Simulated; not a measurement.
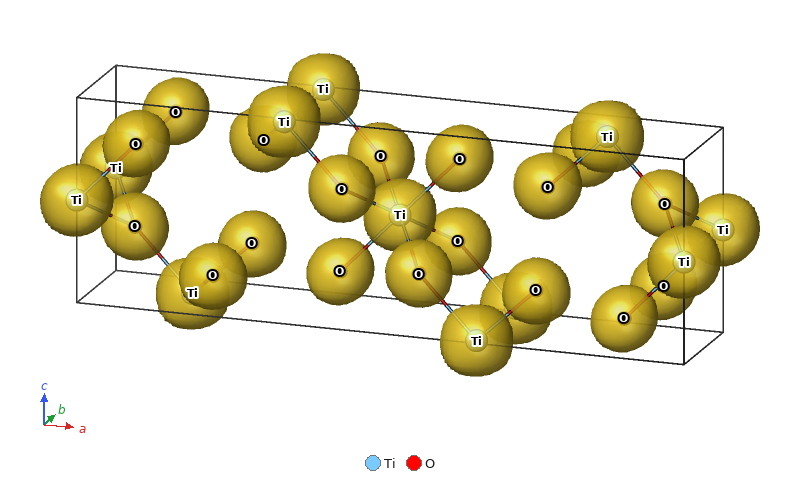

Figure. TiO₂. Isosurface of the valence charge density (pseudo) at 1 e/Å³ (yellow), seen slightly off an axis. Sticks mark near contacts.

Space group C2/m (the run itself found P1); a cell that goes back to a database of computed crystals (as listed there, or changed since), not necessarily the ambient phase.

Level of theory: Kohn-Sham DFT of a periodic cell, PBEsol, built-in PAW.

Core electrons are frozen (PAW), and the valence fields are smoothed inside the atomic spheres.

Q: Which contacts does the surface bridge?

A: At this value the density breaks into separate islands; it holds about 70 % of the electrons treated as valence (semicore included). It bridges none of the near contacts. It is pinched off along the sampled Ti–O (1.94 Å) contacts. On the grid the lowest density along these lines, outside the cores, is 0.75 e/Å³ (Ti–O, 1.94 Å).

Q: Metal or insulator at this level of theory?

A: It is gapped, with a Kohn–Sham gap of 2.3 eV at the computed k-points (the band edges may lie off the mesh, which would make the gap smaller).

The PBEsol cell relaxation behind this (9 atoms in its input) took 3.6 min of wall time on 4 threads of Intel Xeon at 2.5 GHz (Skylake/Cascade Lake), with a peak memory of 0.71 GiB. The host was shared, so the time is rough. The program was a development build.
